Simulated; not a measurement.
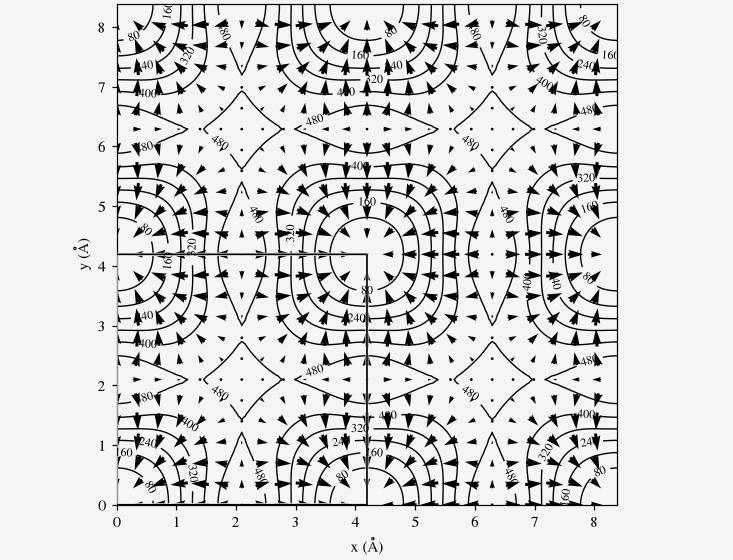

Energy landscape of CdTe (Cmcm, No. 63; 8 atoms in the cell). 
- Gamma surface: rigid slide across a plane, one fault a cell; the plane is (0 0 1) of the conventional cell, and the faces at the cut hold Cd/Te and Cd/Te.
- Places are given modulo a cell vector. The map is drawn in real space over the plane of the slide.
- Nothing is relaxed (rigid halves, spacing across the cut fixed).
- Grid: 12 × 12 points; 78 points were computed and 66 follow by symmetry.
- Energies are in mJ/m², from the lowest grid point.
- Computed with DFT LDA, scalar-relativistic, plane waves, PAW. Settings: cutoff 420 eV, k-mesh 9×9×4 in the order of the run's cell vectors, gaussian smearing 0.15 eV, no spin polarisation.

In the figure: contour lines labelled in mJ/m², arrows along the force (downhill), their lengths compressed, the outline of one cell of the 2 × 2 shown. Between grid points the surface is interpolated. 

Describe this landscape.

Answer. The lowest grid point is at (0/12, 0/12) of the cell vectors. It is the only kind of minimum in the scanned range. The highest grid point, (0/12, 6/12) of the cell vectors, lies 544 mJ/m² above the lowest. On the interpolated surface the easiest way out of the lowest well to its copy in the next cell or period passes a barrier of about 480 mJ/m².

Grid values (mJ/m²):

```
slide along a2 ↓, slide along a1 →  0/12  1/12  2/12  3/12  4/12  5/12  6/12  7/12  8/12  9/12  10/12  11/12
                             11/12    27    51   123   235   366   479   526   480   368   235    121     49
                             10/12   104   123   176   261   365   457   495   459   366   262    176    121
                              9/12   228   235   261   314   388   454   481   456   390   315    261    234
                              8/12   373   366   365   388   430   466   480   467   432   390    366    367
                              7/12   494   479   457   454   466   478   482   478   467   455    458    479
                              6/12   544   526   495   481   480   482   482   482   480   481    495    525
                              5/12   495   480   459   456   467   478   482   478   466   455    458    480
                              4/12   373   368   366   390   432   467   480   466   431   389    366    367
                              3/12   228   235   262   315   390   455   481   455   389   315    262    236
                              2/12   102   121   176   261   366   458   495   458   366   262    177    123
                              1/12    25    49   121   234   367   479   525   480   367   236    123     52
                              0/12     0    27   104   228   373   494   544   495   373   228    102     25
```

The input of one point:

```yaml
crystal:
  lattice:
    - [-2.9644682299, 2.9645678648, 0.0]
    - [-2.9644682299, -2.9645678648, 0.0]
    - [0.0, 0.0, 11.877545017]
  atoms:
    - { symbol: Cd, position: [0.7496642938, 0.2503357062, 0.375] }
    - { symbol: Cd, position: [0.7496642938, 0.2503357062, 0.875] }
    - { symbol: Cd, position: [0.2503357062, 0.7496642938, 0.125] }
    - { symbol: Cd, position: [0.2503357062, 0.7496642938, 0.625] }
    - { symbol: Te, position: [0.2497631977, 0.7502368023, 0.375] }
    - { symbol: Te, position: [0.2497631977, 0.7502368023, 0.875] }
    - { symbol: Te, position: [0.7502368023, 0.2497631977, 0.125] }
    - { symbol: Te, position: [0.7502368023, 0.2497631977, 0.625] }
basis:
  ecutwfc: 420
kpoints:
  mp_grid: { grid: [9, 9, 4] }
hamiltonian:
  xc: lda
  pseudopotentials: { kind: paw, paw: { folder: soft_1 } }
scf:
  occupations: { method: gaussian, width: 0.15 }
output:
  forces: true
  stress: true
  eigenvalues: true
  write_density: true
  write_potential: true
  elf: true
  volumetric_format: npy
```

Each point was launched as `dft run input.yaml --threads 4 --pin off --max-ram 8192MiB --backend cpu --events-out ev --progress --plain --runs-dir out`. The whole map (78 points run) took 16 min on 4 threads of AMD EPYC 9B45 (Zen 5) (shared host).
